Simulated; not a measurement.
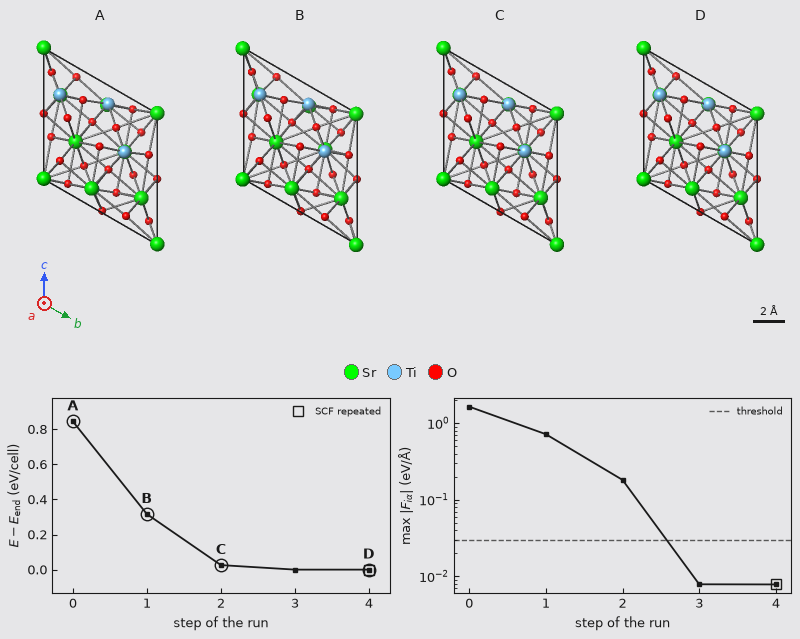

Frames of a relaxation of crystalline SrTiO3 (set up in P1), marked on the history of the run. Style: ball-and-stick. Shown: the cell of the calculation, along the a axis.

Theory: DFT PBE, scalar-relativistic, plane waves, PAW. Set-up: plane-wave cutoff 420 eV; k-point mesh 3 × 3 × 3; occupations gaussian; smearing width 0.02 eV; no spin polarisation; atoms relaxed in a fixed cell; force threshold 0.03 eV/Å; at most 25 steps.

What happens along the run?

Answer. The atom that moves furthest is an O atom (0.16 Å along [−3 −2 −2]). By element the largest moves are O 0.16 Å, Ti 0.16 Å, Sr 0.10 Å. The cell doesn't change. Among the contacts that change: O–Sr 2.876 → 2.691 Å, O–Sr 2.713 → 2.876 Å, O–Sr 2.847 → 2.691 Å, Sr–Ti 3.544 → 3.391 Å. Among the angles between lasting bonds that change: O–Ti–O 97.2° → 85.7°, O–Ti–O 85.0° → 94.5°, Sr–O–Ti 83.0° → 91.7°. The space group (tolerance 0.01 Å) goes from P1 (No. 1) to R3m (No. 160). The energy falls by 0.844 eV per cell of the calculation in 3 accepted moves (4 points after the start). Largest force component: 1.6 eV/Å at the start, 0.0078 eV/Å at the end. 1 step only repeated the SCF at the same geometry. The run took 2.2 min on 8 threads of Arm Neoverse V1, on a shared host, peak memory 3.2 GiB. From step 0 to 1: a Sr atom moves most (0.20 Å), energy −0.528 eV per cell of the calculation. From step 1 to 2: Sr atoms move most (0.16 Å), energy −0.291 eV per cell of the calculation. From step 2 to 4: a Ti atom moves most (0.03 Å), energy −25.8 meV per cell of the calculation.
